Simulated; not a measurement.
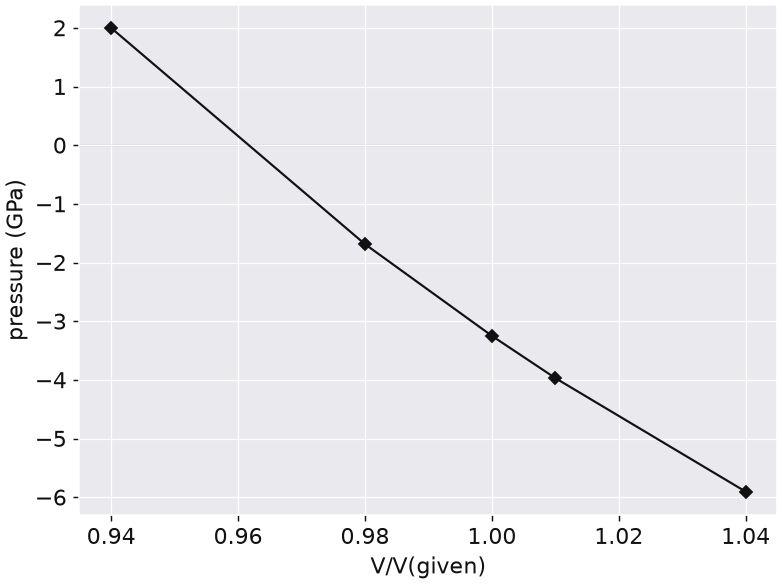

The plot gives the computed pressure against V/V(given).

Method: periodic Kohn-Sham DFT of a crystal at fixed atoms, scaled to the stated factor times the given cell; pressure positive in compression, energy less spherical unpolarised free atoms. Level: LDA.

**For which of these solids was it computed?**
A. SrGaSnH, P3m1 (No. 156), 22.6 Å³/atom
B. ZrBr, R-3m (No. 166), 24.9 Å³/atom
C. TiPd₃, Pm-3m (No. 221), 13.9 Å³/atom

B, ZrBr: pressure from −5.904 GPa to 2.000 GPa. The others give: TiPd₃, pressure from −6.2 GPa to 19.5 GPa; SrGaSnH, pressure from −5.222 GPa to −1.374 GPa.

For SrGaSnH, limits of the calculation: field gradient without spin-orbit coupling on heavy atoms; small gap, it may come from the mesh; the volumes run don't bracket the minimum of the energy, so any equilibrium value is extrapolated; the atomic fractions, and in a volume scan the shape, are frozen while scaling, which makes layered, chain and framework solids too stiff.

For TiPd₃, limits of the calculation: field gradient without spin-orbit coupling on heavy atoms; no gap: field gradients move with the k mesh.

For ZrBr, limits of the calculation: PAW files made with PBE; no gap: field gradients move with the k mesh; the atomic fractions, and in a volume scan the shape, are frozen while scaling, which makes layered, chain and framework solids too stiff.

Run times: 14 timed runs behind this (inputs of 4 atoms) needed 7.1 to 33 s of wall time each (median 14 s), on one thread of Intel Xeon 6975P-C (Granite Rapids). Launch command: `dft run input.yaml --threads 1 --pin off --max-ram 4096MiB --backend cpu --events-out ev --progress --plain --runs-dir out`. The hosts were shared with other jobs. The program was a development build.
